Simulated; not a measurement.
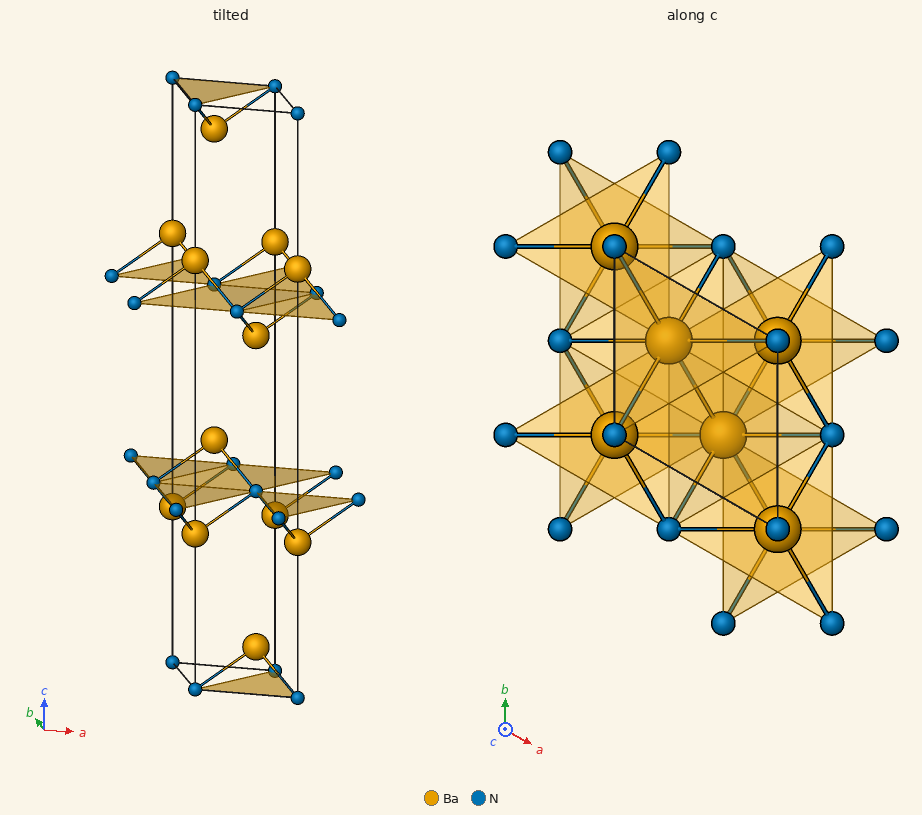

We look at a polyhedral model of the crystal slightly off an axis and along the c axis. The conventional unit cell is outlined; an atom on or near a face, edge or corner is repeated at each equivalent position. A few atoms beyond the faces are included.

Ba₂N, space group R-3m (No. 166), a = 3.964 Å, b = 3.964 Å, c = 22.272 Å, α = 90.00°, β = 90.00°, γ = 120.00°. Origin of the cell: a structure as deposited in the Crystallography Open Database. Earlier steps of the study may have refined or changed the cell and positions. It went into a calculation with the program.

This one geometry was computed with an electronic-structure code (DFT, plane waves, PAW) at four levels of theory: r2SCAN, PBE+D3(BJ) with spin-orbit coupling, PBE+D3(BJ) and PBEsol.

Q: Which level gives the highest pressure at this volume, and what does that say about its equilibrium volume?

A: Highest: r2SCAN (1.0 GPa), which points to the largest equilibrium volume. Lowest, with the smallest volume: PBEsol (-0.9 GPa). Levels within 0.5 GPa of each other can't be told apart.

Q: How does the band gap change with the level of theory?

A: All levels give a metal.

Q: Collect the results in a table.

A:
| level | cutoff (eV) | k-mesh of the run's cell | gap (eV) | pressure (GPa) |
| --- | --- | --- | --- | --- |
| r2SCAN | 500 | 12×12×12 | metal | 1.0 |
| PBE+D3(BJ) with spin-orbit coupling | 420 | 12×12×12 | metal | 0.0 |
| PBE+D3(BJ) | 420 | 12×12×12 | metal | 0.0 |
| PBEsol | 420 | 12×12×12 | metal | -0.9 |

Gaps are taken on the k-mesh, the band path or extra points of each run.

Wall-clock times with 3 atoms in the input: PBE+D3(BJ) single point, 70 s; PBEsol single point, 70 s; r2SCAN single point, 2.4 min; PBE+D3(BJ) single point with spin-orbit coupling, 3.2 min. They ran on one thread (processor not recorded). This isn't a like-for-like benchmark. The program was a development build.
